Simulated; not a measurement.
**Mending a single-point calculation on MgO$_{2}$**

System: MgO$_{2}$ (R3m, 12 atoms in the cell).
Method of run A: DFT, PBEsol, plane waves, PAW, no spin polarisation.

The structure derives from a Materials Project entry. Some settings of this run were made unusual or wrong on purpose. Text and figures count atoms from 1; the logs count them from 0 in places.

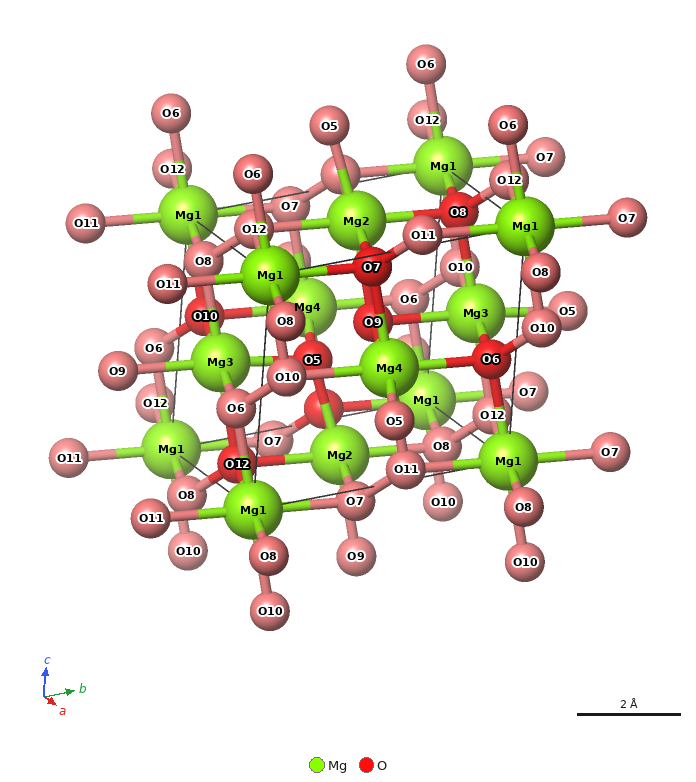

The structure as given in the input (ball-and-stick view of the cell of the calculation, seen slightly off an axis; neighbours outside the cell are drawn fainter; atoms are numbered from 1 in the order of the input). An atom can appear more than once, as a periodic image.

### Input, run A
```yaml
crystal:
  lattice:
    - [-3.209522032, -1.8530184092, 3.4939788749]
    - [3.209522032, -1.8530184092, 3.4939788749]
    - [0.0, 3.7060368183, 3.4939788749]
  atoms:
    - { symbol: Mg, position: [0.0, 0.0, 0.0] }
    - { symbol: Mg, position: [0.5, 0.5, 0.0] }
    - { symbol: Mg, position: [0.5, 0.0, 0.5] }
    - { symbol: Mg, position: [0.0, 0.5, 0.5] }
    - { symbol: O, position: [0.4001653347, 0.4001653347, 0.4001653347] }
    - { symbol: O, position: [0.928786, 0.928786, 0.428786] }
    - { symbol: O, position: [0.928786, 0.428786, 0.928786] }
    - { symbol: O, position: [0.428786, 0.928786, 0.928786] }
    - { symbol: O, position: [0.571214, 0.571214, 0.571214] }
    - { symbol: O, position: [0.071214, 0.071214, 0.571214] }
    - { symbol: O, position: [0.071214, 0.571214, 0.071214] }
    - { symbol: O, position: [0.571214, 0.071214, 0.071214] }
basis:
  ecutwfc: 420
kpoints:
  mp_grid: { grid: [1, 1, 1] }
hamiltonian:
  xc: pbesol
scf:
  occupations: { method: gaussian, width: 0.05 }
  max_iter: 80
output:
  forces: true
  eigenvalues: true
  stress: true
```

Command:
```bash
dft run input.yaml --threads 2 --pin off --max-ram 5120MiB --backend cpu --events-out ev --progress --plain --runs-dir out
```

Hardware: 2 threads of Intel Xeon @ 2.50GHz (Skylake/Cascade Lake), 189 GiB of memory available, shared host.

### Output, shortened to warnings, some set-up lines, iterations and results (run A)
```
Basis set: ecut = 420 eV, 2483 PW (Γ), exchange–correlation on 72×72×72 points (8 copies of the dense FFT grid, shifted against one another)
Symmetry: 6 space group operations
k-points: 1
Initial density: superposition of atomic densities (neutral atoms: chi_scale 0, normalization atom), corrected by the library's trained network
[...]
SCF iter   1: F=—  HF=-12132.736799 eV  |F-HF|=—  |Δ(HF+E_count)|=         —  Δρ=1.57e-2  dr2=2.81e-1  ethr=1.77e-3  ⟨swp⟩=6.0  Hψ=218  notcnv=0  defer=1
SCF iter   2: F=—  HF=-12132.657321 eV  |F-HF|=—  |Δ(HF+E_count)|=   7.95e-2  Δρ=6.77e-3  dr2=4.33e-2  ethr=3.19e-4  ⟨swp⟩=2.0  Hψ=95  notcnv=0  defer=7
SCF iter   3: F=—  HF=-12132.644701 eV  |F-HF|=—  |Δ(HF+E_count)|=   1.26e-2  Δρ=2.40e-3  dr2=1.00e-2  ethr=4.92e-5  ⟨swp⟩=3.0  Hψ=78  notcnv=0  defer=2
SCF iter   4: F=—  HF=-12132.641650 eV  |F-HF|=—  |Δ(HF+E_count)|=   3.05e-3  Δρ=7.05e-4  dr2=6.37e-4  ethr=1.14e-5  ⟨swp⟩=2.0  Hψ=75  notcnv=0  defer=2
SCF iter   5: F=—  HF=-12132.641638 eV  |F-HF|=—  |Δ(HF+E_count)|=   1.12e-5  Δρ=4.87e-4  dr2=2.41e-4  ethr=7.24e-7  ⟨swp⟩=2.0  Hψ=74  notcnv=0  defer=2
SCF iter   6: F=—  HF=-12132.641618 eV  |F-HF|=—  |Δ(HF+E_count)|=   2.01e-5  Δρ=3.60e-4  dr2=1.43e-4  ethr=2.74e-7  ⟨swp⟩=2.0  Hψ=74  notcnv=0  defer=2
SCF iter   7: F=—  HF=-12132.641611 eV  |F-HF|=—  |Δ(HF+E_count)|=   7.21e-6  Δρ=8.71e-5  dr2=7.92e-6  ethr=1.63e-7  ⟨swp⟩=2.0  Hψ=60  notcnv=0  defer=2
SCF iter   8: F=—  HF=-12132.641926 eV  |F-HF|=—  |Δ(HF+E_count)|=   3.15e-4  Δρ=3.00e-5  dr2=1.13e-6  ethr=9.00e-9  ⟨swp⟩=2.0  Hψ=93  notcnv=0  defer=2
SCF iter   9: F=—  HF=-12132.641927 eV  |F-HF|=—  |Δ(HF+E_count)|=   5.67e-7  Δρ=9.60e-6  dr2=1.46e-7  ethr=1.28e-9  ⟨swp⟩=3.0  Hψ=83  notcnv=0  defer=2
SCF iter  10: F=-12132.641927 eV  HF=-12132.641927 eV  |F-HF|=1.65e-9  |Δ(HF+E_count)|=   1.29e-7  Δρ=2.81e-6  dr2=1.05e-8  ethr=1.14e-10  ⟨swp⟩=11.0  Hψ=192  notcnv=0
SCF 1 converged in 10 iterations: F = -12132.641927 eV  dr2 = 1.05e-8
SCF converged after 10 iterations
Free energy (F): -12132.641927 eV
Harris-Foulkes:  -12132.641927 eV  (|F-HF|=1.65e-9)
Internal energy: -12132.641927 eV  (E = F + TS)
E sigma→0 (E₀):  -12132.641927 eV
Fermi energy:    6.590342 eV
--- Per-component energies (eV) ---
  E_band       = -1410.707812
  E_kinetic    = 1701.063214
  E_local      = -8596.295597  (includes V_loc(G=0)·N_el)
  E_nonlocal   = 772.645838
  E_hartree    = 2998.070322
  E_xc         = -697.118101
  E_vxc        = -896.064537  (∫ρ·V_xc dr)
  E_paw        = -2340.455039  (= ΣΔE_a)
  E_vpaw       = -388.219131  (= ΣTr[D̂ρ^β])
  E_aug_tail   = 0.019492  (compensation charges beyond the density's cutoff)
  E_ewald      = -5971.089808
  E_core_change = 0.517752  (= ΣΔE_core)
  E_smearing   = -0.000000  (= −TS)
  E_closure    = 0.000000  (closes the sum)
  Σ components = -12132.641927   (vs F -12132.641927, Δ=0.00e0)
--- Forces (eV/Å), atoms counted from 1 ---
  atom   1  Mg     0.00000000     0.00000000    -0.00278653
  atom   2  Mg     0.00000000    -0.40145158    -0.34548377
  atom   3  Mg    -0.34766726     0.20072579    -0.34548377
  atom   4  Mg     0.34766726     0.20072579    -0.34548377
  atom   5  O     -0.00000000    -0.00000000     4.85089243
  atom   6  O      0.00000000     0.11367883     0.53794310
  atom   7  O      0.09844876    -0.05683942     0.53794310
  atom   8  O     -0.09844876    -0.05683942     0.53794310
  atom   9  O      0.00000000     0.00000000    -2.97374723
  atom  10  O      0.00000000     0.20843468    -0.81724034
  atom  11  O      0.18050973    -0.10421734    -0.81724034
  atom  12  O     -0.18050973    -0.10421734    -0.81724034
  max |Σ_I F_I| component: 1.56e-5 eV/Å
--- Stress (GPa, compression-positive) ---
        2.761427       0.000000       0.000000
        0.000000       2.761427       0.000000
        0.000000       0.000000     -14.284979
  P = ⅓ Tr σ = -2.9207 GPa (-29.207 kbar)
```

Question: What went wrong, and how is the input to be mended?

Answer: The input was spoiled on purpose: one k-point for a small cell (`kpoints.mp_grid.grid`). One point cannot sample the zone of a small cell. The program still converged; that alone doesn't make its numbers results for the intended system. The mesh needn't hold the band edges, so the true gap of this method can differ.

A run of the same system that converges differs from this input as follows (lines with − go, lines with + come):
```diff
-  mp_grid: { grid: [1, 1, 1] }
+  mp_grid: { grid: [6, 6, 6] }
-  max_iter: 80
```

### Output, shortened to warnings, some set-up lines, iterations and results (run B)
```
Basis set: ecut = 420 eV, 2483 PW (Γ), exchange–correlation on 72×72×72 points (8 copies of the dense FFT grid, shifted against one another)
Symmetry: 6 space group operations
k-points: 32 of 216 (time reversal used)
Initial density: superposition of atomic densities (neutral atoms: chi_scale 0, normalization atom), corrected by the library's trained network
[...]
SCF iter   1: F=—  HF=-12133.890988 eV  |F-HF|=—  |Δ(HF+E_count)|=         —  Δρ=1.42e-2  dr2=2.32e-1  ethr=1.77e-3  ⟨swp⟩=5.9  Hψ=7063  notcnv=0  defer=35
SCF iter   2: F=—  HF=-12133.824120 eV  |F-HF|=—  |Δ(HF+E_count)|=   6.69e-2  Δρ=3.63e-3  dr2=1.22e-2  ethr=2.64e-4  ⟨swp⟩=2.0  Hψ=3040  notcnv=0  defer=237
SCF iter   3: F=—  HF=-12133.821894 eV  |F-HF|=—  |Δ(HF+E_count)|=   2.23e-3  Δρ=1.64e-3  dr2=3.00e-3  ethr=1.39e-5  ⟨swp⟩=2.0  Hψ=2358  notcnv=0  defer=77
SCF iter   4: F=—  HF=-12133.821637 eV  |F-HF|=—  |Δ(HF+E_count)|=   2.57e-4  Δρ=9.75e-4  dr2=9.00e-4  ethr=3.41e-6  ⟨swp⟩=2.0  Hψ=2208  notcnv=0  defer=77
SCF iter   5: F=—  HF=-12133.821570 eV  |F-HF|=—  |Δ(HF+E_count)|=   6.73e-5  Δρ=5.22e-4  dr2=3.13e-4  ethr=1.02e-6  ⟨swp⟩=2.0  Hψ=2345  notcnv=0  defer=77
SCF iter   6: F=—  HF=-12133.821530 eV  |F-HF|=—  |Δ(HF+E_count)|=   3.96e-5  Δρ=1.33e-4  dr2=1.70e-5  ethr=3.55e-7  ⟨swp⟩=2.0  Hψ=2254  notcnv=0  defer=77
SCF iter   7: F=—  HF=-12133.821961 eV  |F-HF|=—  |Δ(HF+E_count)|=   4.31e-4  Δρ=3.45e-5  dr2=1.24e-6  ethr=1.93e-8  ⟨swp⟩=2.0  Hψ=2963  notcnv=0  defer=77
SCF iter   8: F=—  HF=-12133.821962 eV  |F-HF|=—  |Δ(HF+E_count)|=   5.67e-7  Δρ=1.57e-5  dr2=2.43e-7  ethr=1.41e-9  ⟨swp⟩=2.0  Hψ=2355  notcnv=0  defer=77
SCF iter   9: F=-12133.821962 eV  HF=-12133.821962 eV  |F-HF|=3.28e-8  |Δ(HF+E_count)|=   2.10e-8  Δρ=7.83e-6  dr2=6.26e-8  ethr=1.14e-10  ⟨swp⟩=9.4  Hψ=6230  notcnv=0
SCF 1 converged in 9 iterations: F = -12133.821962 eV  dr2 = 6.26e-8
SCF converged after 9 iterations
Free energy (F): -12133.821962 eV
Harris-Foulkes:  -12133.821962 eV  (|F-HF|=3.28e-8)
Internal energy: -12133.821962 eV  (E = F + TS)
E sigma→0 (E₀):  -12133.821962 eV
Fermi energy:    6.482643 eV
--- Per-component energies (eV) ---
  E_band       = -1417.668958
  E_kinetic    = 1696.461031
  E_local      = -8586.346857  (includes V_loc(G=0)·N_el)
  E_nonlocal   = 770.802114
  E_hartree    = 2990.622168
  E_xc         = -697.079736
  E_vxc        = -896.043420  (∫ρ·V_xc dr)
  E_paw        = -2337.727926  (= ΣΔE_a)
  E_vpaw       = -383.805671  (= ΣTr[D̂ρ^β])
  E_aug_tail   = 0.019301  (compensation charges beyond the density's cutoff)
  E_ewald      = -5971.089808
  E_core_change = 0.517752  (= ΣΔE_core)
  E_smearing   = -0.000000  (= −TS)
  E_closure    = -0.000000  (closes the sum)
  Σ components = -12133.821962   (vs F -12133.821962, Δ=0.00e0)
--- Forces (eV/Å), atoms counted from 1 ---
  atom   1  Mg     0.00000000    -0.00000000     0.00571357
  atom   2  Mg     0.00000000    -0.44351182    -0.29106402
  atom   3  Mg    -0.38409250     0.22175591    -0.29106402
  atom   4  Mg     0.38409250     0.22175591    -0.29106402
  atom   5  O      0.00000000    -0.00000000     3.67159256
  atom   6  O      0.00000000     0.06811774     0.43357853
  atom   7  O      0.05899169    -0.03405887     0.43357853
  atom   8  O     -0.05899169    -0.03405887     0.43357853
  atom   9  O      0.00000000     0.00000000    -1.83562984
  atom  10  O      0.00000000     0.19100130    -0.75609585
  atom  11  O      0.16541197    -0.09550065    -0.75609585
  atom  12  O     -0.16541197    -0.09550065    -0.75609585
  max |Σ_I F_I| component: 9.32e-4 eV/Å
--- Stress (GPa, compression-positive) ---
       -0.970229       0.000000       0.000000
        0.000000      -0.970229       0.000000
        0.000000       0.000000      -9.988424
  P = ⅓ Tr σ = -3.9763 GPa (-39.763 kbar)
```

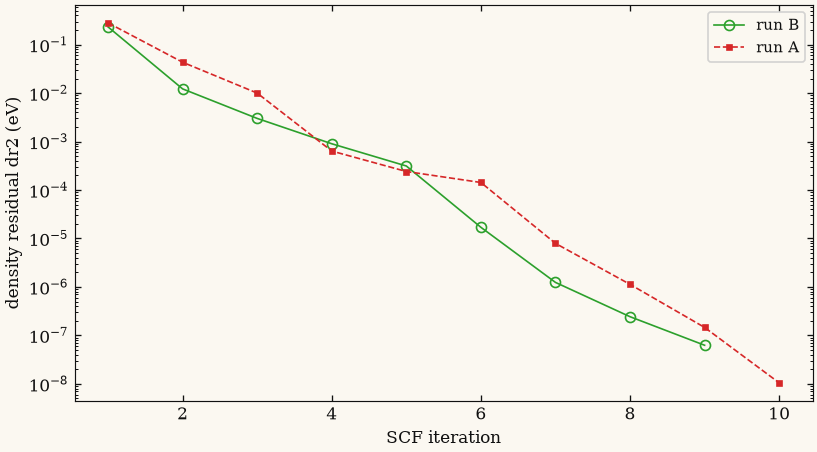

Convergence of the two runs: density residual dr2 against the SCF iteration. Run B takes 9 iterations in all, and run A takes 10.

### The two runs side by side

```tsv
quantity	run A	run B
outcome	converged	converged
free energy per atom (eV)	−1011.0535	−1011.1518
gap on the mesh (eV)	0.48	0.75
pressure (GPa)	−2.92	−3.98
largest force (eV/Å)	4.851	3.672
SCF iterations	10	9
irreducible k-points	1	32
plane waves at Γ	2483	2483
wall time (shared host)	2 s	24 s
```

The free energy of run B is 98.3 meV per atom lower, which comes mainly from the change of mesh; a solver setting shouldn't move a converged energy. The gap on the mesh goes from 0.48 to 0.75 eV. The pressure goes from −2.92 to −3.98 GPa. The largest force goes from 4.851 to 3.672 eV/Å. The SCF takes 9 iterations against 10. The irreducible k-points go from 1 to 32. On the same kind of shared host run B took about 12 times as long.
